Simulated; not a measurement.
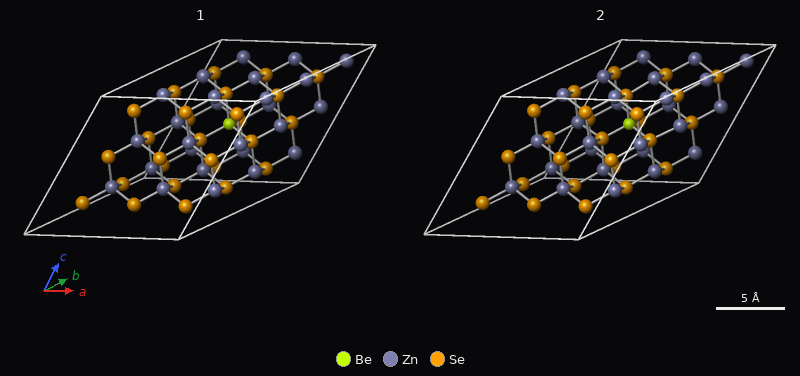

Two geometries of a defect cell of composition BeZn₂₆Se₂₇, drawn at one scale. One is the start of a relaxation, the other its converged end. The picture is a ball-and-stick view of the cell of the calculation (origin shifted), seen from a free direction.

All numbers below come from an electronic-structure code, DFT PBE, scalar-relativistic, plane waves, PAW. Set-up: plane-wave cutoff 420 eV; k-point mesh 2 × 2 × 2; occupations gaussian; smearing width 0.02 eV; no spin polarisation; atoms relaxed in a fixed cell; force threshold 0.03 eV/Å; at most 40 steps.

### Which of the two is the end point?

Structure 2 is the relaxed one. After 2 geometry steps the energy has fallen by 0.388 eV per cell of the calculation. Largest force component: 0.61 eV/Å at the start, 0.009 eV/Å at the end. The largest moves, 0.17 Å, are those of Se atoms. By element the largest moves are Se 0.17 Å, Zn 0.04 Å. Be stays in place. The cell stays as it was. Among the contacts that change: Be–Se 2.482 → 2.311 Å, Se–Zn 2.482 → 2.510 Å. Among the angles between lasting bonds that change: Se–Zn–Se 109.5° → 113.4°, Zn–Se–Zn 109.5° → 106.0°, Be–Se–Zn 109.5° → 112.7°.

Time and hardware: the PBE relaxation behind this (54 atoms in its input) took 2.1 min of wall time on 8 threads of Arm Neoverse V1, with a peak memory of 7.4 GiB. Launch command: `dft run input.yaml --threads 8 --pin off --max-ram 16384MiB --backend cpu --events-out ev --progress --plain --runs-dir out`. The host was shared with other jobs. The program was a development build.
